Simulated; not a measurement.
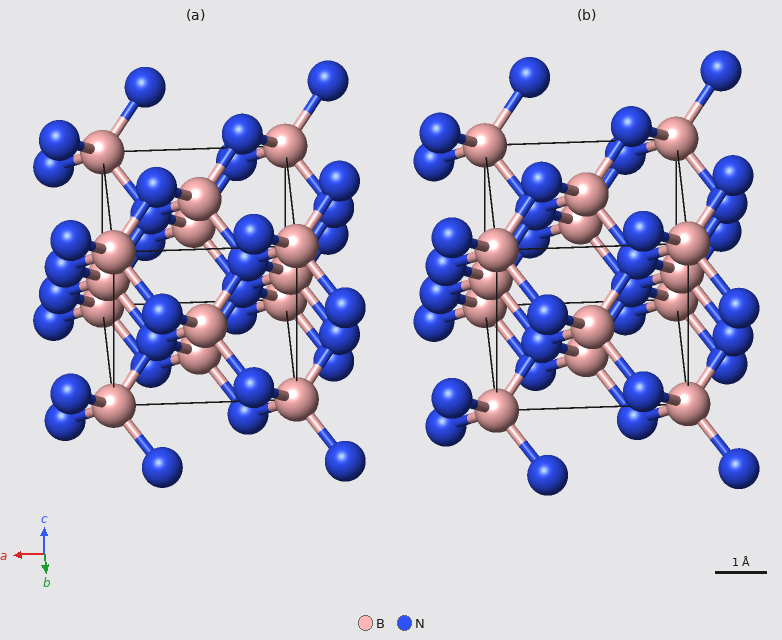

Left: a symmetric starting cell of BN. Right: the same structure after one change, at the same scale. Style: ball-and-stick. Shown: the conventional cell (4 times the calculation's cell), from a free direction. Lengths and directions refer to the drawn axes.

Level of theory: DFT PBEsol, scalar-relativistic, plane waves, PAW. Settings: plane-wave cutoff 420 eV; k-point mesh 12 × 12 × 12; occupations gaussian; smearing width 0.02 eV; no spin polarisation.

**What distinguishes the right structure from the left one?**

All lengths are scaled by +4.6 % (volume +14.5 %), the atoms keeping their fractional coordinates. No relaxation follows. The starting cell wasn't computed here and needn't be at equilibrium, so the pressure needn't be due to the change alone.

**What does the change do?**

Among the bonded contacts that change: B–N 1.570 → 1.643 Å. The space group stays F-43m (No. 216). The pressure is −44.2 GPa (not all of it need come from the change, since the unchanged cell can be under pressure at this level too). All forces vanish by symmetry.

The PBEsol single point behind this (2 atoms in its input) took 3.1 s on one thread (processor not recorded). Command: `dft run input.yaml --threads 1 --pin off --max-ram 1331MiB --backend cpu --events-out ev --progress --plain --runs-dir out`. The program was a development build.
